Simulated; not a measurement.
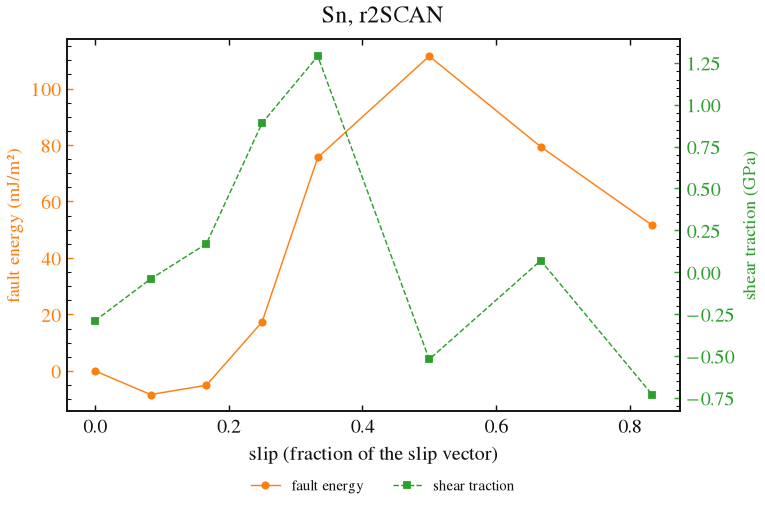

Plotted: fault energy and shear traction against slip for Sn, space group I4/mmm (No. 139).

Structure:
```yaml
crystal:
  lattice:
    - [-1.59075, 1.59075, -2.91565]
    - [-3.18150, 0.00000, 0.00000]
    - [0.00000, 9.54450, 5.83130]
  atoms:
    - { symbol: Sn, position: [0.00000, 0.00000, 0.87500] }
    - { symbol: Sn, position: [0.50000, 0.75000, 0.12500] }
    - { symbol: Sn, position: [0.00000, 0.50000, 0.37500] }
    - { symbol: Sn, position: [0.50000, 0.25000, 0.62500] }
```

Calculation: rigid slide of a crystal across a plane by tilting cell vector c, one fault a cell, unrelaxed, by plane-wave density functional theory with PAW datasets, free energies less that of the undisturbed cell; scalar-relativistic. Level: r2SCAN, no spin polarisation.

wave cutoff 500 eV; k mesh 14×16×5; occupations Gaussian; smearing width 0.15 eV; k shift (0, 0, 0) (mesh steps); start as given; height of the cut 0 (fraction of cell vector c); slip vector (1, 1) (multiples of cell vectors a and b).

**How high is the barrier to slip, and is there a metastable fault?**

The highest fault energy among the points, a lower bound to the barrier to rigid slip along this vector, is 112 mJ/m² at slip 0.5; at slip 0.0833 the energy lies below that of the undisturbed crystal (−8.4 mJ/m²), which is therefore not the lowest state along this slip.

**What does the shear traction do across the range?**

It goes from −0.29 GPa at slip 0.0000 to −0.73 GPa at 0.8333, not monotonically, with a high of 1.29 GPa at 0.3333.

Caveats: reference crystal is not relaxed.

Run times: 8 of the runs behind this (r2SCAN single point; inputs of 4 atoms) needed 3.7 to 5.6 min of wall time each (median 3.9 min), on 2 threads of Intel Xeon at 2.5 GHz (Skylake/Cascade Lake). Launch command: `dft run input.yaml --threads 2 --pin off --max-ram 5120MiB --backend cpu --events-out ev --progress --plain --runs-dir out`. The hosts were shared with other jobs. The program was a development build.
